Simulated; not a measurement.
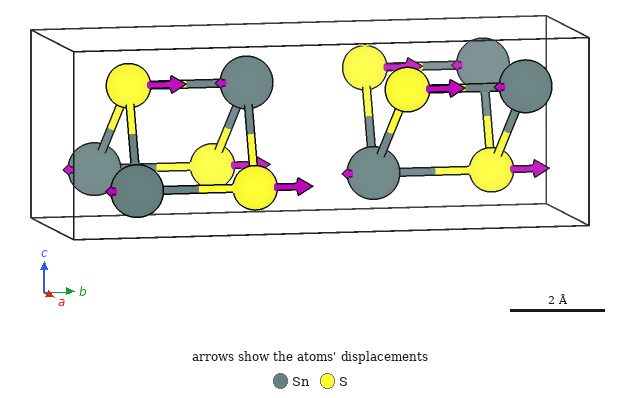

One vibrational mode of a crystal of SnS at the zone centre. The purple arrows are the displacements of the atoms (eigenvector over the root of the mass), of arbitrary overall length and sign. A ball-and-stick model of the conventional cell (2 times the calculation's cell), seen slightly off an axis. Lengths and directions refer to the drawn axes.

Level of theory: DFT PBE+D3(BJ), scalar-relativistic, plane waves, PAW.

The input:
```yaml
crystal:
  lattice:
    - [2.0273515563, -5.6730956472, 0.0]
    - [2.0273515563, 5.6730956472, 0.0]
    - [0.0, 0.0, 4.0610387543]
  atoms:
    - { symbol: Sn, position: [0.8768520652, 0.1231479348, 0.25] }
    - { symbol: Sn, position: [0.1231479348, 0.8768520652, 0.75] }
    - { symbol: S, position: [0.6477900745, 0.3522099255, 0.25] }
    - { symbol: S, position: [0.3522099255, 0.6477900745, 0.75] }
basis:
  ecutwfc: 420
kpoints:
  mp_grid: { grid: [10, 10, 10] }
hamiltonian:
  xc: pbe
  dispersion: d3bj
scf:
  occupations: { method: gaussian, width: 0.02 }
output:
  eigenvalues: true
phonons:
  method: dfpt
  eigenvectors: true
```

Command:
```bash
dft run input.yaml --threads 2 --pin off --max-ram 7168MiB --backend cpu --events-out ev --progress --plain --runs-dir out
```

Frequencies are those without the non-analytic (LO–TO) term.

What mode is this, and where does it lie in the spectrum?

This is the B₂u mode at 25.9 meV, optical level 8 of 9, counted from below (1 lower level is imaginary, so the structure is unstable), infrared-active by symmetry. The S sublattice moves against the Sn sublattice, along b; it stretches short S–Sn bonds (2.60 Å); the kinetic energy is shared as S 79 %, Sn 21 %.

A run of the PBE+D3(BJ) phonon calculation behind this took 77 s of wall time on 2 threads of Intel Xeon 6975P-C (Granite Rapids), with a peak memory of 1.8 GiB. The host was shared with other jobs. The program was a development build.
